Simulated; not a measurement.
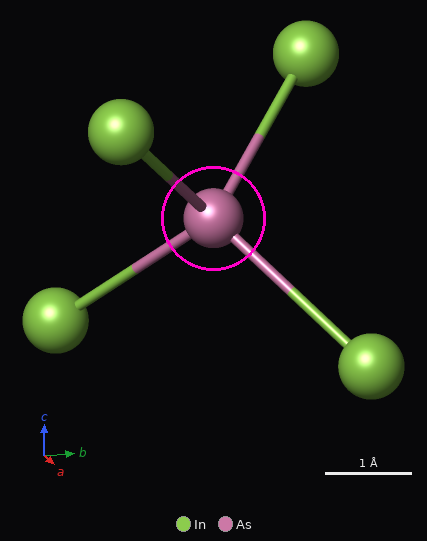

Perfect InAs. Style: ball-and-stick. Shown: the atoms within 3.8 Å of one point, slightly off an axis.

These are results of DFT, PBE, plane-wave PAW, default files, scalar-relativistic, not measurements. Set-up: plane-wave cutoff 420 eV; k-point mesh 2 × 2 × 2; occupations fermi dirac; smearing width 0.01 eV; no spin polarisation. The axes drawn are those of the host's conventional cell.

An arsenic atom is replaced by antimony at the ringed place, in charge state 0. The supercell has 54 sites, and the atoms are relaxed at the host's cell.

Q: Predict the relaxed surroundings of the defect.

A: In the host the As atom has 4 In at 2.61 Å; the Sb atom ends with 4 In at 2.74 Å. Of the host's atoms, an indium atom moves furthest from its site, by 0.13 Å. Relaxing the atoms from the host's sites lowers the energy by 0.33 eV.

The relaxed defect, seen from the same direction:

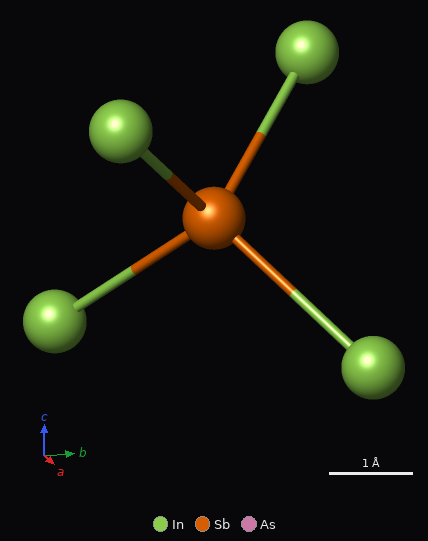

The run behind this (54 atoms in its input) took 2.3 min of wall time on 4 threads of AMD EPYC 9R14 (Zen 4), with a peak memory of 7.9 GiB. The machine was shared, so the time is rough. The program was a development build.
